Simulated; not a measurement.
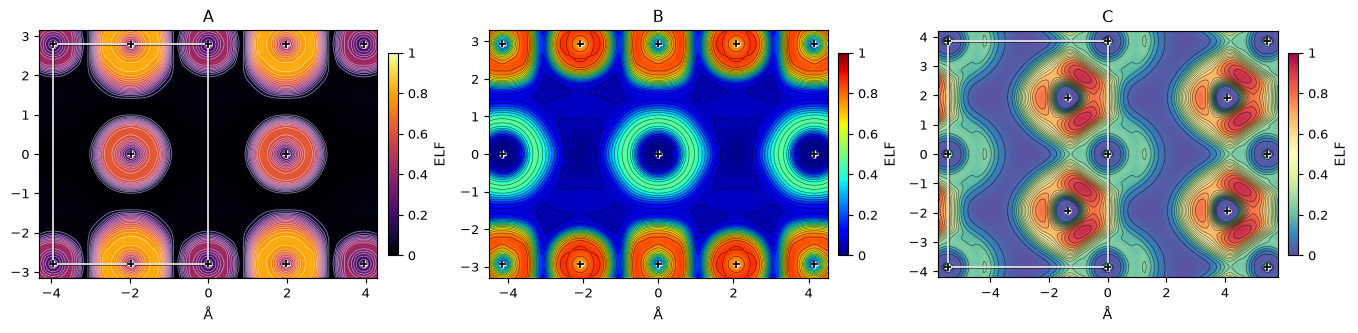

The electron localisation function of 3 systems, each on a plane through atoms (crosses mark nuclei in the plane).

These are results of Kohn-Sham DFT of a periodic cell, PBE0, built-in PAW, not measurements.

System 1: NaMgF$_{3}$, the (110) plane of the conventional cell. Space group Pm-3m; a cell that goes back to a database of computed crystals (as listed there, or changed since), not necessarily the ambient phase; computed pressure about −2 GPa in this cell.

```
Mg Na F
1.0
     3.95084    0.00000    0.00000
     0.00000    3.95084    0.00000
     0.00000    0.00000    3.95084
Mg Na F
1 1 3
Direct
  0.50000 0.50000 0.50000
  0.00000 0.00000 0.00000
  0.00000 0.50000 0.50000
  0.50000 0.00000 0.50000
  0.50000 0.50000 0.00000
```

System 2: GaP, the (101) plane of the conventional cell. Space group F-43m.

```
Ga P
1.0
     5.45050    0.00000    0.00000
     0.00000    0.00000   -5.45050
     0.00000    5.45050    0.00000
Ga P
4 4
Direct
  0.50000 0.50000 0.00000
  0.00000 0.50000 0.50000
  0.00000 0.00000 0.00000
  0.50000 0.00000 0.50000
  0.75000 0.75000 0.25000
  0.25000 0.75000 0.75000
  0.25000 0.25000 0.25000
  0.75000 0.25000 0.75000
```

System 3: HfPbO$_{3}$, the (11̄0) plane of the conventional cell. Space group Pm-3m; a cell that goes back to a database of computed crystals (as listed there, or changed since), not necessarily the ambient phase; computed pressure about −3 GPa in this cell.

```xyz
5
Lattice="4.1555 0.0000 0.0000 0.0000 4.1555 0.0000 0.0000 0.0000 4.1555" Properties=species:S:1:pos:R:3 pbc="T T T"
Pb    0.0000    0.0000    0.0000
Hf    2.0777    2.0777    2.0777
O     2.0777    2.0777    0.0000
O     2.0777    0.0000    2.0777
O     0.0000    2.0777    2.0777
```

Q: Match each panel to its system.

A: Panel A is system 1, NaMgF$_{3}$: the plane holds Mg, Na and F. Mg–F (1.98 Å): the ELF peaks at about 0.80 in the valence shell of F, 0.6 Å from its nucleus, and is about 0.25 at the midpoint; an ionic contact with no shared pair. Panel B is system 3, HfPbO$_{3}$: the plane holds Pb, Hf and O. Hf–O (2.08 Å): the ELF peaks at about 0.85 in the valence shell of O, 0.6 Å from its nucleus, and drops to about 0.15 between the two atoms: no shared electron pair shows on this line. Panel C is system 2, GaP: the plane holds Ga and P. Ga–P (2.36 Å): the ELF peaks at about 0.90 in the valence shell of P, 0.9 Å from its nucleus, and is about 0.80 at the midpoint.

Run times: 3 timed runs behind this (PBE0 band structure; inputs of 2 to 5 atoms) needed 42 to 54 s of wall time each, on one NVIDIA H100 GPU, with 2 threads of AMD EPYC 7R13 (Zen 3). The hosts were shared with other jobs. The program was a development build.
